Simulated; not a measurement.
The coordinates of a crystal:

```cif
data_structure
_symmetry_space_group_name_H-M 'P 6/m m m'
_symmetry_Int_Tables_number 191
_cell_length_a 2.9749
_cell_length_b 2.9749
_cell_length_c 2.5552
_cell_angle_alpha 90.000
_cell_angle_beta 90.000
_cell_angle_gamma 120.000
_cell_volume 19.58
loop_
_atom_site_label
_atom_site_type_symbol
_atom_site_symmetry_multiplicity
_atom_site_Wyckoff_symbol
_atom_site_fract_x
_atom_site_fract_y
_atom_site_fract_z
_atom_site_occupancy
Mo1 Mo 1 a 0.00000 0.00000 0.00000 1
```

Question: What would you see if this were drawn?

Answer: The element is molybdenum. Symmetry: P6/mmm (No. 191), primitive hexagonal lattice. Prototype: simple hexagonal. The cell holds one atom. About every Mo there are two Mo in a linear arrangement at 2.56 Å. Some metal-metal contacts may not be counted. The bonds build Mo chains along [001].

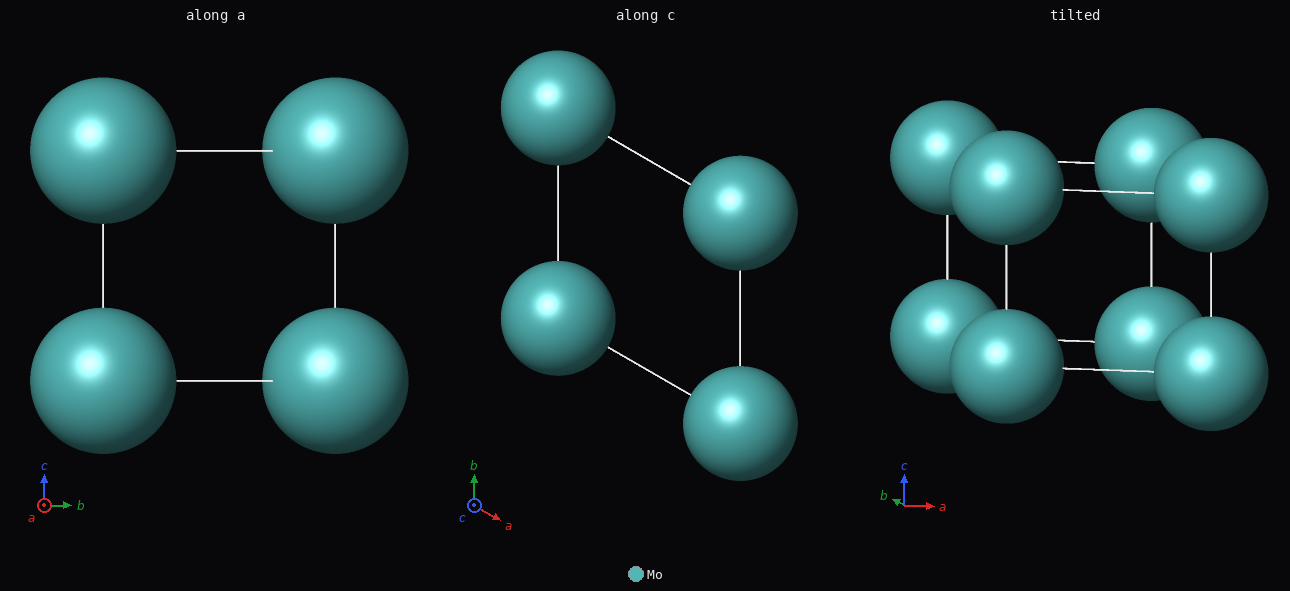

Shown here is a spheres-only view of the crystal, taken along the a axis, along the c axis and slightly off an axis. The outline marks the conventional unit cell. Colours: molybdenum teal.

Starting structure: a structure listed in the Materials Project. The cell was then strained or its atoms displaced on purpose. A calculation with the program used it as input.

At this level of theory the cell isn't at rest (stretched, at -25 GPa), so its distances can differ from those at equilibrium, the more so the softer the solid.

The r2SCAN single point behind this took 15 s of wall time on one thread of AMD EPYC 7R43 (Zen 3), with a peak memory of 0.48 GiB. Command: `dft run input.yaml --threads 1 --pin off --max-ram 2560MiB --backend cpu --events-out ev --progress --plain --runs-dir out`. The host was shared, and the program was a development build.
